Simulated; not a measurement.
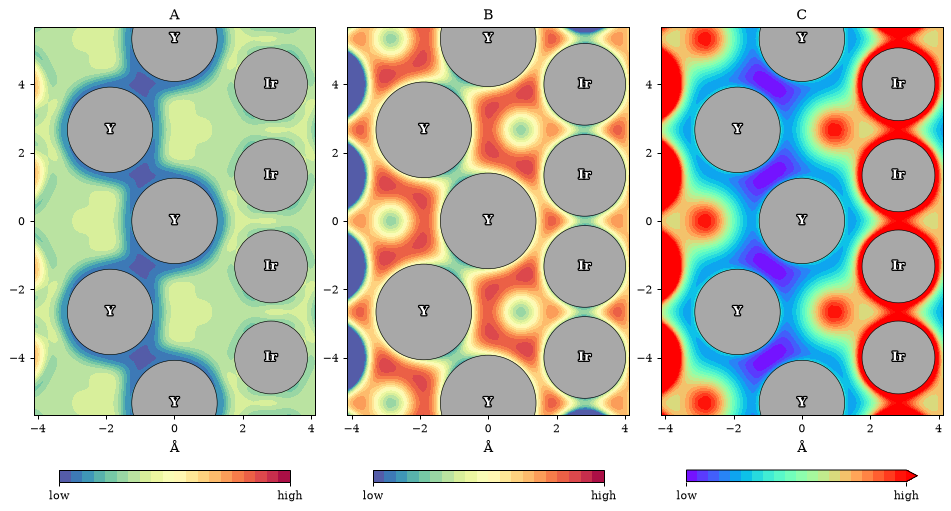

YIr$_{2}$: 3 fields on the (101) plane of the conventional cell, with unlabelled colour scales. Grey discs cover the atomic cores.

Space group Fd-3m; computed without spin polarisation.

Method: DFT r2SCAN, scalar-relativistic, plane waves, PAW.

> Match the panels to the quantities (electron localisation function, electrostatic potential energy of an electron and valence pseudo-density).

Panel A: electron localisation function. Panel B: electrostatic potential energy of an electron (low next to the atoms, rising into the space between them). Panel C: valence pseudo-density. From the grid: Ir–Ir (2.67 Å): ρ at the midpoint is about 0.48 e/Å³; the ELF is about 0.35 at the midpoint. Y–Ir (3.13 Å): ρ at the midpoint is about 0.2 e/Å³; the ELF is about 0.25 at the midpoint; no localised pair shows between them.

Timing: a run of the r2SCAN cell relaxation behind this (6 atoms in its input) took 2.6 min (wall time) on one thread of Arm Neoverse N1, with a peak memory of 0.76 GiB. The host was shared, so the time is rough. The program was a development build.
